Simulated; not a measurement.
System: MgPd, space group Pm-3m (No. 221).

Structure:
```xyz
2
Lattice="3.1600 0.0000 0.0000 0.0000 3.1600 0.0000 0.0000 0.0000 3.1600" Properties=species:S:1:pos:R:3 pbc="T T T"
Mg    0.0000    0.0000    0.0000
Pd    1.5800    1.5800    1.5800
```

Method: all atoms of one element of a crystal moved along a line, all else fixed, by plane-wave density functional theory with PAW datasets, free energies less that of the undisturbed cell, pressure positive in compression; scalar-relativistic. Level: r2SCAN, no spin polarisation.

wave cutoff 500 eV; k mesh 16×16×16; occupations Gaussian; smearing width 0.15 eV; k shift (0, 0, 0) (mesh steps); start as given; moved element Mg; direction (1, 0, 0) (Cartesian unit vector).

The points at displacement −0.375, −0.125, 0.25 and 0.5 follow from computed ones by symmetry.

Describe the result: the energy change, force along the direction (sum over moved atoms) and pressure against displacement. The displacement takes the values −0.5000, −0.3750, −0.2500, −0.1250, 0.0000, 0.0625, 0.1250, 0.1875, 0.2500, 0.3125, 0.3750, 0.4375, 0.5000 Å.

The energy rises on both sides of the starting structure, which is therefore the lowest of these points. The energy change is 0.5175 eV/cell at displacement −0.5000 Å and 0.5175 eV/cell at 0.5000 Å; the lowest computed point is at displacement 0.0000 Å (0.0000 eV/cell), and no other minimum shows. The force along the direction (sum over moved atoms) falls from 2.01 eV/Å at displacement −0.5000 Å to −2.01 eV/Å at 0.5000 Å, and changes sign near 0.00 Å. The pressure goes from 7.450 GPa at displacement −0.5000 Å to 7.450 GPa at 0.5000 Å, not monotonically, with a low of −0.546 GPa at 0.0000 Å, and changes sign near −0.13 Å and 0.13 Å.

```json
{"displacement (Å)": "-0.5000", "energy change (eV/cell)": "0.5175", "force along the direction (sum over moved atoms) (eV/Å)": "2.01", "pressure (GPa)": "7.450"}
{"displacement (Å)": "-0.3750", "energy change (eV/cell)": "0.2945", "force along the direction (sum over moved atoms) (eV/Å)": "1.55", "pressure (GPa)": "4.083"}
{"displacement (Å)": "-0.2500", "energy change (eV/cell)": "0.1318", "force along the direction (sum over moved atoms) (eV/Å)": "1.05", "pressure (GPa)": "1.552"}
{"displacement (Å)": "-0.1250", "energy change (eV/cell)": "0.0331", "force along the direction (sum over moved atoms) (eV/Å)": "0.53", "pressure (GPa)": "-0.015"}
{"displacement (Å)": "0.0000", "energy change (eV/cell)": "0.0000", "force along the direction (sum over moved atoms) (eV/Å)": "0.00", "pressure (GPa)": "-0.546"}
{"displacement (Å)": "0.0625", "energy change (eV/cell)": "0.0083", "force along the direction (sum over moved atoms) (eV/Å)": "-0.26", "pressure (GPa)": "-0.413"}
{"displacement (Å)": "0.1250", "energy change (eV/cell)": "0.0331", "force along the direction (sum over moved atoms) (eV/Å)": "-0.53", "pressure (GPa)": "-0.015"}
{"displacement (Å)": "0.1875", "energy change (eV/cell)": "0.0743", "force along the direction (sum over moved atoms) (eV/Å)": "-0.79", "pressure (GPa)": "0.643"}
{"displacement (Å)": "0.2500", "energy change (eV/cell)": "0.1318", "force along the direction (sum over moved atoms) (eV/Å)": "-1.05", "pressure (GPa)": "1.552"}
{"displacement (Å)": "0.3125", "energy change (eV/cell)": "0.2053", "force along the direction (sum over moved atoms) (eV/Å)": "-1.30", "pressure (GPa)": "2.704"}
{"displacement (Å)": "0.3750", "energy change (eV/cell)": "0.2945", "force along the direction (sum over moved atoms) (eV/Å)": "-1.55", "pressure (GPa)": "4.083"}
{"displacement (Å)": "0.4375", "energy change (eV/cell)": "0.3988", "force along the direction (sum over moved atoms) (eV/Å)": "-1.79", "pressure (GPa)": "5.673"}
{"displacement (Å)": "0.5000", "energy change (eV/cell)": "0.5175", "force along the direction (sum over moved atoms) (eV/Å)": "-2.01", "pressure (GPa)": "7.450"}
```

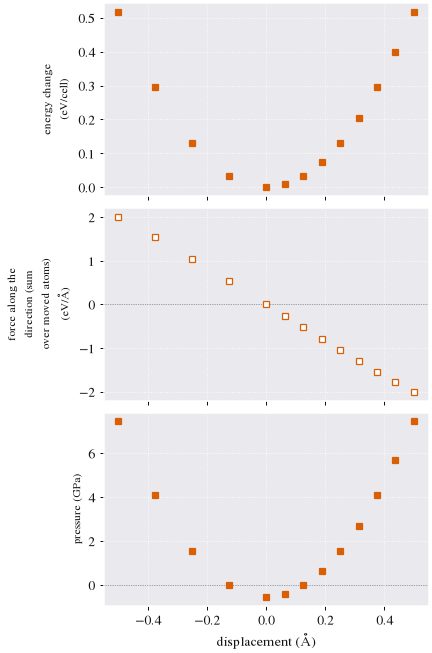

Keep in mind: reference crystal is not relaxed.

Run times: 9 of the runs behind this (r2SCAN single point; inputs of 2 atoms) needed 12 to 54 s of wall time each (median 42 s), on one thread of Arm Neoverse V2 or virtual AMD Turin (Zen 5). Launch command: `dft run input.yaml --threads 1 --pin off --max-ram 2560MiB --backend cpu --events-out ev --progress --plain --runs-dir out`. The hosts were shared, and the program was a development build.
